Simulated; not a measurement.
ZrS$_{2}$

Input file:

```
crystal:
  lattice:
    - [3.6299990406, 0.0, 0.0]
    - [-1.8149995203, 3.1436713848, 0.0]
    - [0.0, 0.0, 5.85]
  atoms:
    - { symbol: Zr, position: [0.0119287277, 0.0238574554, 0.0] }
    - { symbol: S, position: [0.3333333333, 0.6666666667, 0.2492] }
    - { symbol: S, position: [0.6666666667, 0.3333333333, 0.7508] }
basis:
  ecutwfc: 420
kpoints:
  mp_grid: { grid: [12, 12, 6] }
hamiltonian:
  xc: pbesol
  dispersion: d3bj
scf:
  occupations: { method: gaussian, width: 0.05 }
output:
  forces: true
  stress: true
  eigenvalues: true
  write_density: true
  write_potential: true
  elf: true
  volumetric_format: npy
```

Command:

```sh
dft run input.yaml --threads 1 --pin off --max-ram 2560MiB --backend cpu --events-out ev --progress --plain --runs-dir out
```

Below, planes, directions and counts refer to the conventional cell (a = 6.29 Å, b = 3.63 Å, c = 5.85 Å, α = 90.00°, β = 90.00°, γ = 90.00°).

Space group Cm; changed on purpose from its base cell (all Zr atoms moved +0.075 Å, as atom 1 along Cartesian [0 1 0]); computed pressure about −3 GPa in this cell.

All numbers below come from an electronic-structure code, DFT PBEsol+D3(BJ), scalar-relativistic, plane waves, PAW.

> What will maps of the valence pseudo-density and electron localisation function show?

Zr–S (2.49 Å): the density is about 0.5 e/Å³ at the midpoint; the ELF peaks at about 0.85 in the valence shell of S, 0.8 Å from its nucleus, and is about 0.40 at the midpoint.

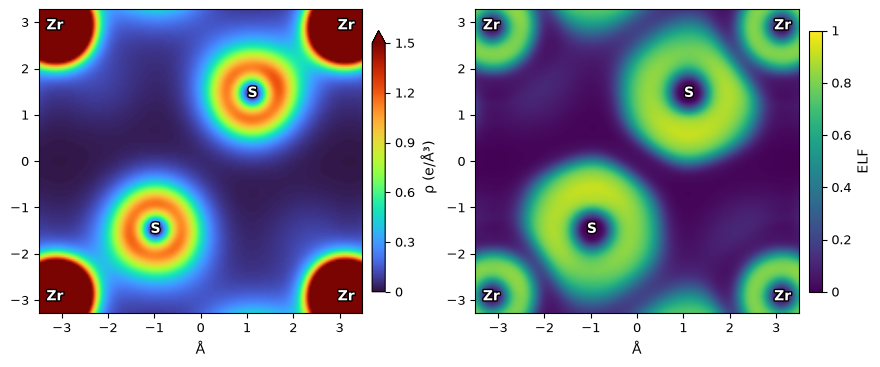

Computed valence pseudo-density and electron localisation function on the (010) plane of the conventional cell, in this order. 

Time and hardware: the PBEsol+D3(BJ) single point behind this (3 atoms in its input) took 11 s on one thread of AMD EPYC 9R45 (Zen 5), with a peak memory of 0.6 GiB. The host was shared with other jobs. The program was a development build.
